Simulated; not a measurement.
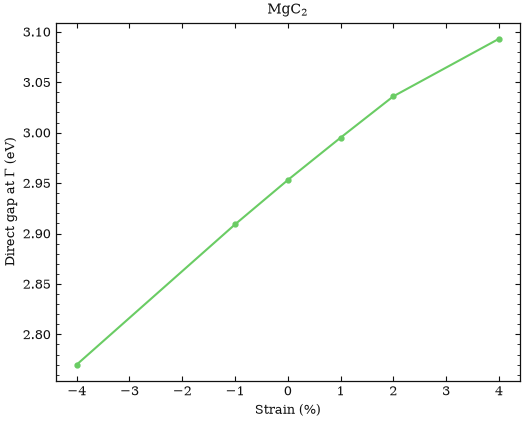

Direct gap at Γ.

System: MgC2, space group P4_2/mnm, 6 atoms in the cell; unstrained, a = 3.951 Å, c = 4.987 Å (tetragonal axes). The cell is strained along z by the value listed, with the other lengths fixed. The atoms keep their fractional positions. Method: PBE, built-in PAW, no spin polarisation, no spin-orbit coupling, 5×5×5 k mesh, 420 eV cutoff.

### How does this gap move from −4 % to +4 %?

Γ rises by 0.32 eV.

The values:
```
strain  Γ (eV)  gap on the mesh (eV)
  −4 %    2.77                  2.45
  −1 %    2.91                  2.60
   0 %    2.95                  2.65
  +1 %    3.00                  2.70
  +2 %    3.04                  2.75
  +4 %    3.09                  2.84
```

The smallest gap over all k points computed is 2.45, 2.60, 2.65, 2.70, 2.75 and 2.84 eV in turn; it lies up to 0.32 eV under the lowest value plotted. LDA, GGA and most meta-GGA functionals understate gaps. The cell comes from a database of computed structures, and whether it is the stable form of this composition wasn't checked. A mesh with an odd division misses points of the zone boundary, where a smaller gap can lie.

Run times: 6 timed runs behind this (PBE single point; inputs of 6 atoms) took 1.3 to 2.5 s of wall time each (median 1.7 s), on 2 threads of Intel Xeon at 2.7 GHz. Launch command: `dft run input.yaml --threads 2 --pin off --max-ram 5632MiB --backend cpu --events-out ev --progress --plain --runs-dir out`. The hosts were shared, and the program was a development build.
